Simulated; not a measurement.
**Energy of Nb2N along a strain of the cell**

System: Nb2N (P-3m1, 3 atoms in the cell).
Method: DFT PBE, scalar-relativistic, plane waves, PAW, no spin polarisation.

The 6 runs differ only in the geometry, by a strain of the cell at fixed fractional positions. Against run 4, the strain is εxx = η, εyy = η and εzz = −0.37 η. The structure derives from a Materials Project entry.

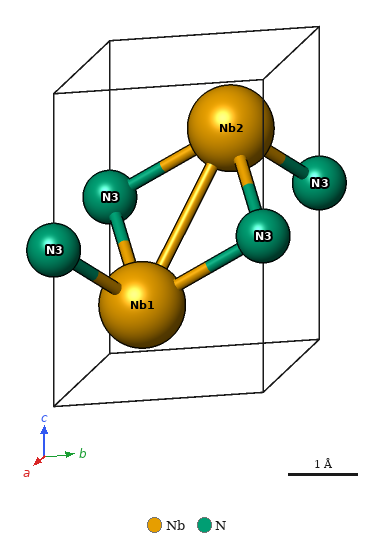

Figure 1. The structure of run 4 (ball-and-stick view of the cell of the calculation, seen slightly off an axis; atoms are numbered from 1 in the order of the input).

## Input of run 4
```yaml
crystal:
  lattice:
    - [3.1849, 0.0, 0.0]
    - [-1.59245, 2.7582043085, 0.0]
    - [0.0, 0.0, 4.749]
  atoms:
    - { symbol: Nb, position: [0.6666666667, 0.3333333333, 0.2533698417] }
    - { symbol: Nb, position: [0.3333333333, 0.6666666667, 0.7466301583] }
    - { symbol: "N", position: [0.0, 0.0, 0.5] }
basis:
  ecutwfc: 520.0
kpoints:
  mp_grid: { grid: [15, 15, 8] }
hamiltonian:
  xc: pbe
scf:
  occupations: { method: gaussian, width: 0.15 }
output:
  forces: true
  stress: true
  eigenvalues: true
```

Command:
```bash
dft run input.yaml --threads 2 --pin off --max-ram 4096MiB --backend cpu --events-out ev --progress --plain --runs-dir out
```

Run 3 differs from it as follows:
```diff
-    - [3.1849, 0.0, 0.0]
-    - [-1.59245, 2.7582043085, 0.0]
-    - [0.0, 0.0, 4.749]
+    - [3.097, 0.0, 0.0]
+    - [-1.5485, 2.6820806755, 0.0]
+    - [0.0, 0.0, 4.7975]
```

## Results, with one run withheld

| run | strain parameter η (%) | free energy per atom, from the lowest run given (meV) | pressure (GPa) |
| --- | --- | --- | --- |
| 1 | −8.2828 | 264.99 | 46.91 |
| 2 | −5.5200 | 92.31 | 26.56 |
| 3 | −2.7601 | ? | ? |
| 4 | 0.0000 | 0.00 | −1.85 |
| 5 | 2.7627 | 52.55 | −11.47 |
| 6 | 5.5227 | 156.57 | −18.77 |

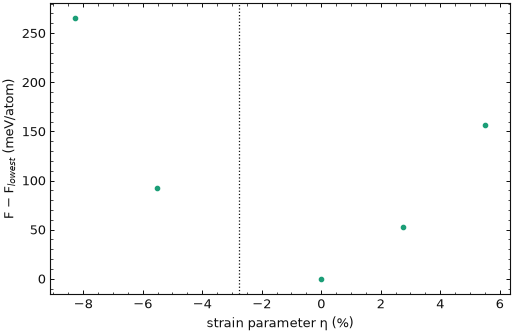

Figure 2. Free energy per atom of the runs given; the dotted line marks run 3.

What should run 3 give?

A cubic polynomial in the coordinate, fitted to the 5 runs given, misses them by at most 0.53 meV per atom. With x = η + 1.1035, it reads F = −5.1608 − 0.57488 x + 4.435 x² − 0.10087 x³ (meV per atom). At run 3 it gives 8.42 meV per atom, and the run itself gives 8.80. The fit has its minimum at η = −1.0385 %.

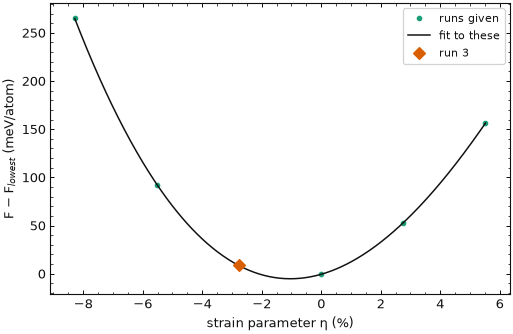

Figure 3. The fit and the withheld run.

## Output, shortened to warnings, some set-up lines, iterations and results (run 3)
```
Basis set: ecut = 520 eV, 1085 PW (Γ), exchange–correlation on 48×48×72 points (8 copies of the dense FFT grid, shifted against one another)
Symmetry: 12 space group operations
k-points: 192 of 1800
Initial density: superposition of atomic densities (neutral atoms: chi_scale 0, normalization atom), corrected by the library's trained network
[...]
SCF iter   1: F=—  HF=-9490.975486 eV  |F-HF|=—  |Δ(HF+E_count)|=         —  Δρ=5.25e-3  dr2=6.34e-3  ethr=1.77e-3  ⟨swp⟩=5.0  Hψ=16899  notcnv=0
SCF iter   2: F=—  HF=-9490.974672 eV  |F-HF|=—  |Δ(HF+E_count)|=   8.14e-4  Δρ=3.08e-3  dr2=2.65e-3  ethr=2.05e-5  ⟨swp⟩=1.0  Hψ=5378  notcnv=0
SCF iter   3: F=—  HF=-9490.974647 eV  |F-HF|=—  |Δ(HF+E_count)|=   2.52e-5  Δρ=7.39e-4  dr2=5.21e-4  ethr=8.54e-6  ⟨swp⟩=2.0  Hψ=5228  notcnv=0
SCF iter   4: F=—  HF=-9490.974534 eV  |F-HF|=—  |Δ(HF+E_count)|=   1.13e-4  Δρ=2.13e-4  dr2=2.56e-5  ethr=1.68e-6  ⟨swp⟩=2.1  Hψ=5557  notcnv=0
SCF iter   5: F=—  HF=-9490.974556 eV  |F-HF|=—  |Δ(HF+E_count)|=   2.18e-5  Δρ=6.00e-5  dr2=1.15e-6  ethr=8.25e-8  ⟨swp⟩=2.1  Hψ=5733  notcnv=0
SCF iter   6: F=-9490.974556 eV  HF=-9490.974556 eV  |F-HF|=5.39e-9  |Δ(HF+E_count)|=   7.46e-8  Δρ=1.33e-5  dr2=2.30e-8  ethr=3.23e-10  ⟨swp⟩=3.7  Hψ=15837  notcnv=0
SCF 1 converged in 6 iterations: F = -9490.974556 eV  dr2 = 2.30e-8
SCF converged after 6 iterations
Free energy (F): -9490.974556 eV
Harris-Foulkes:  -9490.974556 eV  (|F-HF|=5.39e-9)
Internal energy: -9490.962498 eV  (E = F + TS)
E sigma→0 (E₀):  -9490.968527 eV
Entropy (-TS):   -0.012058 eV (-4.019 meV/atom)
Fermi energy:    18.933336 eV
--- Per-component energies (eV) ---
  E_band       = -96.230349
  E_kinetic    = 924.647143
  E_local      = -1541.901586  (includes V_loc(G=0)·N_el)
  E_nonlocal   = 282.358817
  E_hartree    = 488.677073
  E_xc         = -413.591835
  E_vxc        = -505.635225  (∫ρ·V_xc dr)
  E_paw        = -6273.240306  (= ΣΔE_a)
  E_vpaw       = -233.050777  (= ΣTr[D̂ρ^β])
  E_aug_tail   = 0.000019  (compensation charges beyond the density's cutoff)
  E_ewald      = -2957.911823
  E_smearing   = -0.012058  (= −TS)
  E_closure    = -0.000000  (closes the sum)
  Σ components = -9490.974556   (vs F -9490.974556, Δ=0.00e0)
--- Forces (eV/Å), atoms counted from 1 ---
  atom   1  Nb     0.00000000    -0.00000000    -0.35227452
  atom   2  Nb    -0.00000000     0.00000000     0.35227452
  atom   3  N      0.00000000     0.00000000     0.00000000
  max |Σ_I F_I| component: 3.70e-17 eV/Å
--- Stress (GPa, compression-positive) ---
       11.014871       0.000000      -0.000000
        0.000000      11.014871      -0.000000
       -0.000000      -0.000000       9.714560
  P = ⅓ Tr σ = 10.5814 GPa (105.814 kbar)
```

Notes: The cell holds an odd number of electrons but the run has no spin polarisation.

Timing: 6 timed runs behind this (PBE single point; inputs of 3 atoms) took 3.7 to 4.8 s of wall time each (median 4.3 s), on 2 threads of Intel Xeon Platinum 8259CL (Skylake/Cascade Lake). The hosts were shared with other jobs. The program was a development build.
